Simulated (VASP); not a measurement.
## A series of single points on Ta

System: Ta (1 atom in the cell).
Method: Kohn-Sham DFT of a periodic cell, PBE, VASP PAW PBE potentials, recommended, no spin polarisation (VASP 6.6.1).

The 7 runs differ only in the geometry, by an even scaling of the cell at fixed fractional positions. The structure derives from an entry of the Crystallography Open Database.

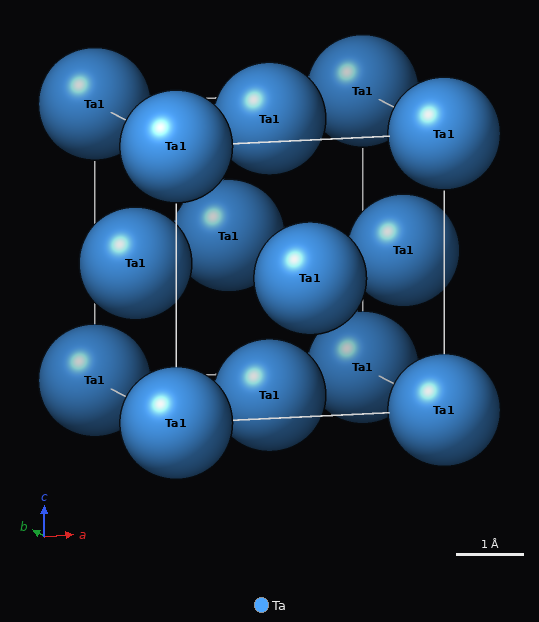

Figure 1. The structure of run 4 (spheres-only view of the cell 4 times as large as that of the calculation, set on its symmetry axes, seen at an oblique angle; atoms are numbered from 1 in the order of the input).

**INCAR of run 4**
```
ALGO = Normal
EDIFF = 1E-7
ENCUT = 520
GGA = PE
ISIF = 2
ISMEAR = -1
LASPH = T
LCHARG = F
LREAL = F
LWAVE = F
NBANDS = 12
NELM = 60
PREC = Accurate
SIGMA = 0.05
```

**KPOINTS of run 4**
```
k-points
0
Gamma
  11 11 11
```

**POSCAR of run 4**
```
Ta
1.0
    0.0000000000      2.1100000000      2.1100000000
    2.1100000000      0.0000000000      2.1100000000
    2.1100000000      2.1100000000      0.0000000000
Ta
1
Direct
    0.0000000000      0.0000000000      0.0000000000
```

Command:
```bash
cat potpaw_PBE.64/Ta_pv/POTCAR > POTCAR
mpirun -np 1 vasp_std > vasp.out
```

Run 6 has the same physical settings and fractional positions; its lattice vectors (Å) are:
```
   0.000000    2.137766    2.137766
   2.137766    0.000000    2.137766
   2.137766    2.137766    0.000000
```

**Results, with one run withheld**

| run | volume per atom (Å³) | free energy per atom, from the lowest run given (meV) | pressure (GPa) |
| --- | --- | --- | --- |
| 1 | 17.661 | 50.94 | 14.15 |
| 2 | 18.036 | 23.40 | 9.32 |
| 3 | 18.412 | 6.72 | 4.88 |
| 4 | 18.788 | 0.00 | 0.83 |
| 5 | 19.164 | 2.38 | −2.88 |
| 6 | 19.539 | ? | ? |
| 7 | 19.915 | 31.33 | −9.35 |

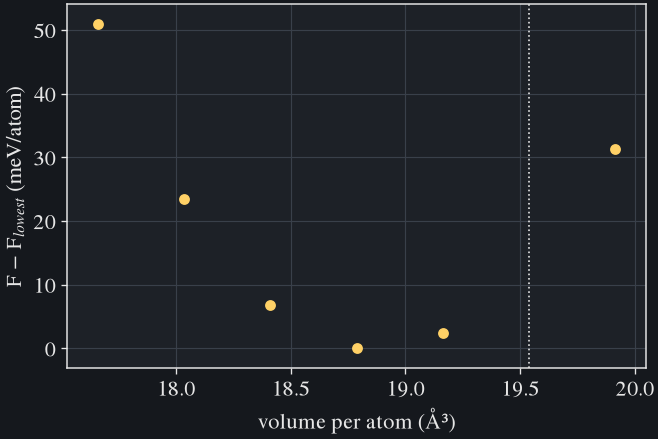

Figure 2. Free energy per atom of the runs given; the dotted line marks run 6.

What should run 6 give?

A cubic polynomial in V^(−2/3) (the Birch–Murnaghan form), fitted to the 6 runs given, misses them by at most 0.01 meV per atom. With x = V^(−2/3) − 0.14225 Å⁻², it reads F = 1.5243 + 2979.6 x + 1.2625e+06 x² − 2.0012e+06 x³ (meV per atom). At run 6 it gives 13.05 meV per atom, and the run itself gives 13.07. The slope of the fit gives a pressure −dF/dV of −6.22 GPa there, and the run prints −6.26 GPa. The fit has its minimum at 18.873 Å³ per atom, where V d²F/dV² gives 191 GPa: the bulk modulus at this level, since symmetry fixes the shape and the positions.

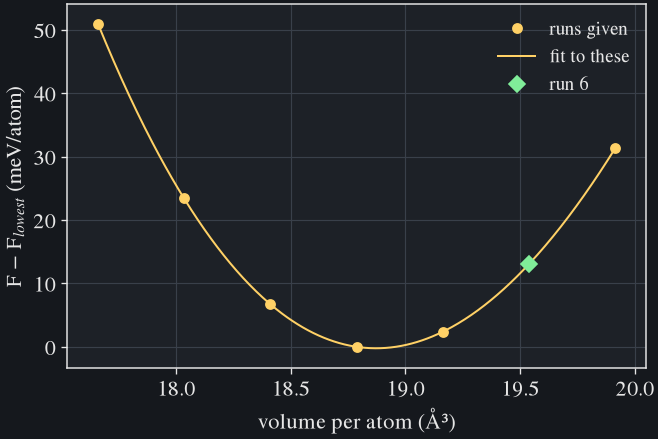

Figure 3. The fit and the withheld run.

**OSZICAR and lines of OUTCAR (run 6)**
```
N       E                     dE             d eps       ncg     rms          rms(c)
DAV:   1     0.606127945090E+02    0.60613E+02   -0.60774E+03  1352   0.861E+02
DAV:   2    -0.110977470668E+02   -0.71711E+02   -0.70032E+02  1516   0.241E+02
DAV:   3    -0.120999939220E+02   -0.10022E+01   -0.99330E+00  1632   0.267E+01
DAV:   4    -0.121031721852E+02   -0.31783E-02   -0.31778E-02  1508   0.163E+00
DAV:   5    -0.121031857918E+02   -0.13607E-04   -0.13607E-04  1676   0.101E-01    0.115E+01
DAV:   6    -0.116851453722E+02    0.41804E+00   -0.33065E-01  1580   0.630E+00    0.537E+00
DAV:   7    -0.115589356211E+02    0.12621E+00   -0.33758E-01  1552   0.556E+00    0.391E-01
DAV:   8    -0.115588405866E+02    0.95035E-04   -0.18602E-02  1564   0.818E-01    0.110E-01
DAV:   9    -0.115588360543E+02    0.45323E-05   -0.11865E-04  1608   0.103E-01    0.269E-02
DAV:  10    -0.115588311056E+02    0.49487E-05   -0.11406E-05  1492   0.340E-02    0.122E-02
DAV:  11    -0.115588300053E+02    0.11003E-05   -0.17734E-06  1532   0.128E-02    0.602E-04
DAV:  12    -0.115588299774E+02    0.27862E-07   -0.16388E-08   872   0.129E-03
   1 F= -.11558830E+02 E0= -.11552963E+02  d E =-.117337E-01
[... from OUTCAR:]
  free energy    TOTEN  =       -11.55882998 eV
  energy without entropy =      -11.54709623  energy(sigma->0) =      -11.55296311
 E-fermi :   5.2139     XC(G=0): -12.2120     alpha+bet :-12.2591
  free  energy   TOTEN  =       -11.5588299774 eV
  energy  without entropy=      -11.5470962345  energy(sigma->0) =      -11.55296311
```

Notes: Spin–orbit coupling is left out, which matters for Ta.

Wall times: PBE single point, 7 s; PBE equation of state (6 runs), 7.2 to 11 s each. They ran on one MPI rank of Intel Xeon Platinum 8488C (Sapphire Rapids). The times give a sense of scale, and aren't a controlled comparison. The hosts were shared with other jobs.
